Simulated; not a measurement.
Geometry relaxation of HgSe (part 2 of 2)

The same run, continued: HgSe (2 atoms in the cell); DFT PBEsol, scalar-relativistic, plane waves, PAW, no spin polarisation; cutoff 420 eV, 12×12×12 k-mesh, Gaussian smearing of 0.1 eV. The structure derives from an entry of the Crystallography Open Database.

Geometry of the input (Å; fractional positions):
```
0.0000  3.0390  3.0390
3.0390  0.0000  3.0390
3.0390  3.0390  0.0000
Hg 0.0000  0.0000  0.0000
Se 0.2500  0.2500  0.2500
```

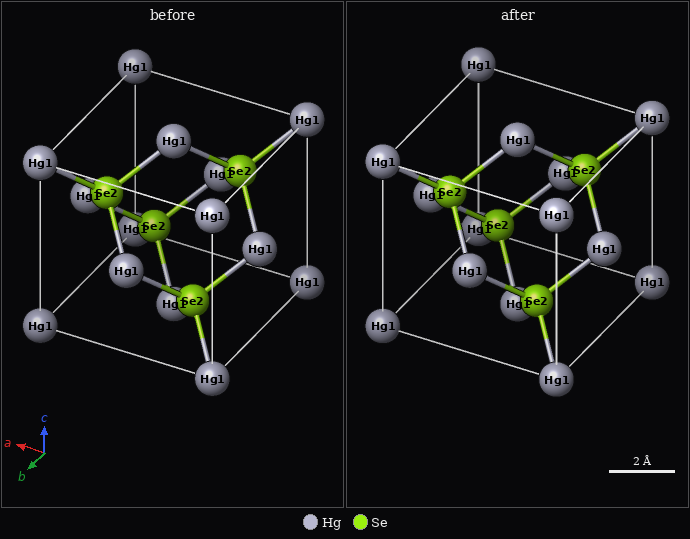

Fig. 1: Before (left) and after (right) the relaxation, at one scale (ball-and-stick view of the cell 4 times as large as that of the calculation, set on its symmetry axes, seen at an oblique angle). After 2 geometry steps the energy has fallen by 6.7 meV per cell of the calculation. All forces vanish by symmetry, so only the cell relaxes. The pressure goes from 1.49 to −0.03 GPa. No atom moves by more than 0.005 Å relative to the cell. The volume changes by +2.8 %, with a = b = c 6.078 → 6.134 Å (+0.9 %). Distances before and after: Hg1–Se2 2.632 → 2.656 Å. The space group stays F-43m (No. 216). A last SCF at the same geometry on a re-selected plane-wave basis shifts the energy by −0.2 meV per cell of the calculation. (Atoms are counted from 1 in the order of the input.)

```
basis re-selected at this cell: Δ(F+E_penalty+E_count) = -2.453e-4 eV, ΔP = -0.003 GPa vs the last step (what re-selecting the basis moved, of the pressure what is left beyond the Pulay correction that the steps carried, after the strain that the cell walked since its last selection, with what the two solves' SCF thresholds leave and, on support functions, any second-order correction that the steps lacked; it is no measure of the basis error at this ecutwfc). This SCF's stress stands 2.73e-2 GPa from its target on what of the cell is left free (relax.cell.stress_tol is 5.00e-2 GPa) and its largest allowed force component is 2.08e-17 eV/Å (relax.f_tol is 5.00e-3 eV/Å): within both
SCF converged after 8 iterations
Free energy (F): -19092.630355 eV
Harris-Foulkes:  -19092.630355 eV  (|F-HF|=7.28e-12)
Internal energy: -19092.630193 eV  (E = F + TS)
E sigma→0 (E₀):  -19092.630274 eV
Entropy (-TS):   -0.000161 eV (-0.081 meV/atom)
Fermi energy:    8.370651 eV
--- Per-component energies (eV) ---
  E_band       = -888.033953
  E_kinetic    = 721.147180
  E_local      = -5844.363069  (includes V_loc(G=0)·N_el)
  E_nonlocal   = -515.504596
  E_hartree    = 2667.375593
  E_xc         = -321.342824
  E_vxc        = -358.570198  (∫ρ·V_xc dr)
  E_paw        = -11668.559313  (= ΣΔE_a)
  E_vpaw       = -225.494882  (= ΣTr[D̂ρ^β])
  E_aug_tail   = 0.000300  (compensation charges beyond the density's cutoff)
  E_ewald      = -4132.720566
  E_core_change = 1.337102  (= ΣΔE_core)
  E_smearing   = -0.000161  (= −TS)
  E_closure    = -0.000000  (closes the sum)
  Σ components = -19092.630355   (vs F -19092.630355, Δ=0.00e0)
--- Forces (eV/Å), atoms counted from 1 ---
  atom   1  Hg     0.00000000    -0.00000000    -0.00000000
  atom   2  Se    -0.00000000    -0.00000000     0.00000000
  max |Σ_I F_I| component: 1.39e-17 eV/Å
--- Stress (GPa, compression-positive) ---
       -0.027322      -0.000000      -0.000000
       -0.000000      -0.027322       0.000000
       -0.000000       0.000000      -0.027322
  P = ⅓ Tr σ = -0.0273 GPa (-0.273 kbar)
--- Band table (eV; the first three rows and the last of 72) ---
  k-point 0: bands = ["-106.1241", "-54.5348", "-54.5348", "-54.5348", "-39.1888", "-39.1888", "-39.1888", "-39.1858", "-39.1858", "-5.0094", "1.2848", "1.2848", "1.2848", "1.9935", "1.9935", "7.2441", "8.3022", "8.3022", "8.3022", "13.7636", "13.7636", "13.7636"]
  k-point 1: bands = ["-106.1241", "-54.5348", "-54.5348", "-54.5348", "-39.1889", "-39.1888", "-39.1888", "-39.1858", "-39.1858", "-4.9805", "1.2958", "1.2982", "1.2982", "1.9922", "1.9922", "6.7986", "8.2315", "8.2315", "8.6273", "13.5348", "13.8633", "13.8633"]
  k-point 2: bands = ["-106.1241", "-54.5349", "-54.5348", "-54.5348", "-39.1889", "-39.1888", "-39.1888", "-39.1857", "-39.1857", "-4.9002", "1.3338", "1.3338", "1.3409", "1.9910", "1.9910", "5.9807", "8.0465", "8.0465", "9.0576", "13.3288", "14.1052", "14.1052"]
  k-point 71: bands = ["-106.1241", "-54.5351", "-54.5350", "-54.5349", "-39.1890", "-39.1889", "-39.1888", "-39.1857", "-39.1857", "-4.3997", "1.5664", "1.6620", "1.9210", "1.9401", "2.5689", "3.1168", "5.6614", "5.9563", "11.8184", "13.3501", "14.2732", "15.6496"]
--- Relaxed structure (3 steps of the walk, 3 accepted, 1 SCFs on fresh bases) ---
  F+E_penalty+E_count = -19092.63035454 eV   max|allowed force component| = 2.082e-17 eV/Å   (the final SCF, on the basis selected at the relaxed cell)
  cell:  # Å, volume = 57.6981 Å³
    - [-1.2738430082238975e-33, 3.066976943590149, 3.066976943590149]
    - [3.066976943590149, 3.9743901856585595e-33, 3.066976943590149]
    - [3.066976943590149, 3.066976943590149, 4.9425108719087215e-33]
  atoms:
    - { symbol: Hg, position: [-1.1747259021735102e-33, 8.373924174808079e-34, 1.1060709463847803e-33] }
    - { symbol: Se, position: [0.25, 0.25, 0.25] }
```

## Trajectory as extended XYZ (Å, eV, eV/Å), 4 frames, from step=1 to step=4
```
2
Lattice="0.0000 3.0390 3.0390 3.0390 0.0000 3.0390 3.0390 3.0390 0.0000" Properties=species:S:1:pos:R:3:forces:R:3 step=1 energy=-19092.62342 pressure_GPa=1.49
Hg    0.0000    0.0000    0.0000    0.0000   0.0000   0.0000
Se    1.5195    1.5195    1.5195    0.0000   0.0000   0.0000
2
Lattice="0.0000 3.0755 3.0755 3.0755 0.0000 3.0755 3.0755 3.0755 0.0000" Properties=species:S:1:pos:R:3:forces:R:3 step=2 energy=-19092.62933 pressure_GPa=-0.44
Hg    0.0000    0.0000    0.0000    0.0000   0.0000   0.0000
Se    1.5377    1.5377    1.5377    0.0000   0.0000   0.0000
2
Lattice="0.0000 3.0670 3.0670 3.0670 0.0000 3.0670 3.0670 3.0670 0.0000" Properties=species:S:1:pos:R:3:forces:R:3 step=3 energy=-19092.63011 pressure_GPa=-0.02
Hg    0.0000    0.0000    0.0000    0.0000   0.0000   0.0000
Se    1.5335    1.5335    1.5335    0.0000   0.0000   0.0000
2
Lattice="0.0000 3.0670 3.0670 3.0670 0.0000 3.0670 3.0670 3.0670 0.0000" Properties=species:S:1:pos:R:3:forces:R:3 step=4 energy=-19092.63036 pressure_GPa=-0.03
Hg    0.0000    0.0000    0.0000    0.0000   0.0000   0.0000
Se    1.5335    1.5335    1.5335    0.0000   0.0000   0.0000
```

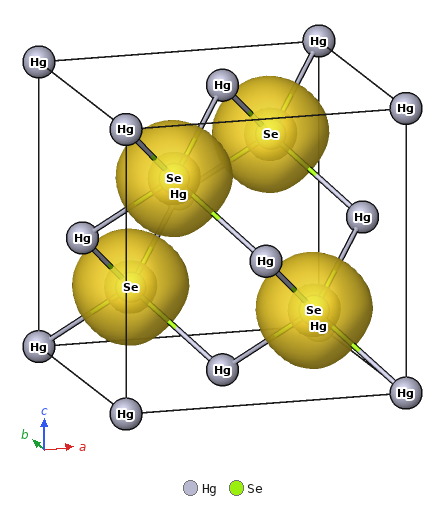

Fig. 2: Isosurface of the electron localisation function at 0.65 (yellow), seen slightly off an axis. Core shells and regions of very low density are left out. Sticks mark near contacts. The outline is the cell set on symmetry axes. Along the contacts the grid gives the following. Hg–Se (2.66 Å): the ELF peaks at about 0.80 in the valence shell of Se, 0.8 Å from its nucleus, and drops to about 0.20 between the two atoms; a polar contact without a shared pair, in a metal. The plotted fields are those of the smooth pseudo-waves, so they aren't physical inside the PAW spheres.

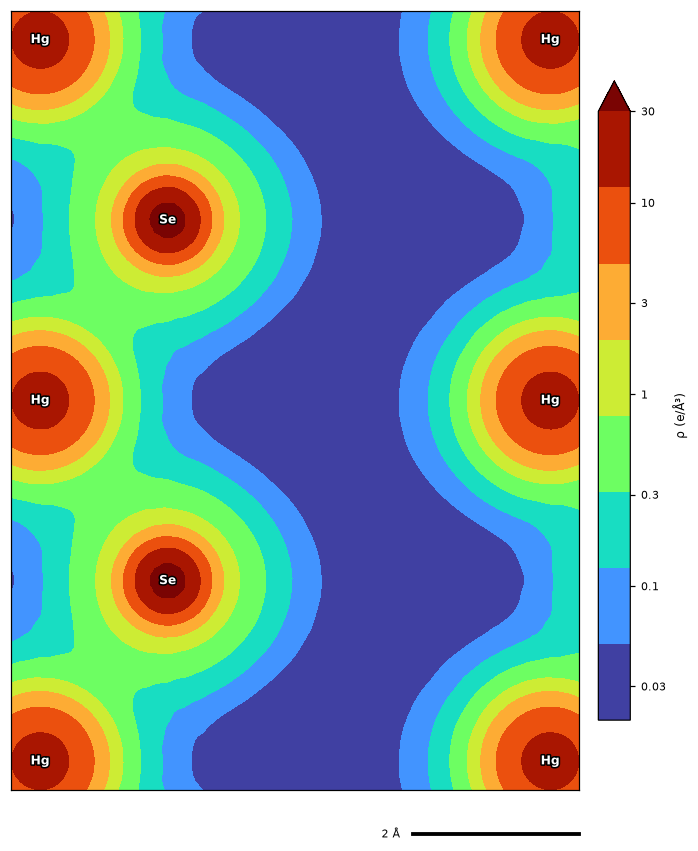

Fig. 3: Valence charge density (pseudo) on the (011) plane of the conventional cell. The plane passes through Hg and Se nuclei. Hg–Se (2.66 Å): ρ at the midpoint is about 0.41 e/Å³. Away from the nuclei the density in this plane falls to 0.009 e/Å³ at its lowest.

## Key numbers

- outcome: converged
- space group (tolerance 0.01 Å): F-43m (216)
- electrons treated: 36
- free energy: −19092.6304 eV
- Fermi energy: 8.371 eV
- gap on the k-point mesh: none (metallic)
- pressure: −0.03 GPa
- final volume: 57.70 Å³
- largest force (length of the vector) at the end: under 0.001 eV/Å
- final cell: a = 4.337 Å, b = 4.337 Å, c = 4.337 Å, α = 60.00°, β = 60.00°, γ = 60.00°
- wall time: 42 s
- peak memory: 0.47 GiB

## Notes

Spin–orbit coupling is left out, which matters for Hg.

Hardware used: one thread of Intel Xeon Platinum 8375C (Ice Lake). The host was shared, and the program was a development build.
